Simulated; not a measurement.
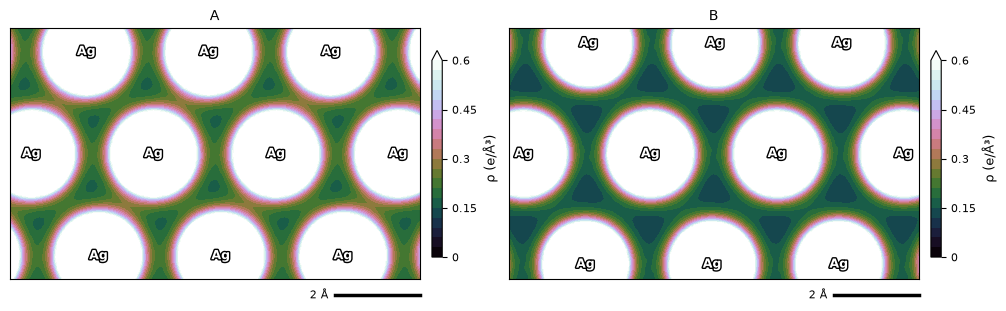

Ag. The valence pseudo-density of two cells that differ in size and shape, on the (010) plane of each (indices in the axes of the calculation cell), at one length scale and on one colour scale; one has 16.2 and the other 19.3 Å³ an atom.

Space group I4/mmm; computed without spin polarisation.

All numbers below come from an electronic-structure code, DFT PBE, scalar-relativistic, plane waves, PAW.

In a PAW calculation such maps are meaningful between the atoms, not at the nuclei.

> Which is the denser cell? Describe the effect of the change.

Panel A is the smaller cell, by 16 % in volume. From the larger cell to the smaller, the shortest Ag–Ag contact goes from 3.00 to 2.74 Å, and the density at its midpoint from 0.18 to 0.27 e/Å³; the pressure goes from −6 to 13 GPa.

Of two timed runs behind this (PBE single point), the shorter took 10 s of wall time and the longer 12 s, on one thread of Arm Neoverse V1. The hosts were shared with other jobs. The program was a development build.
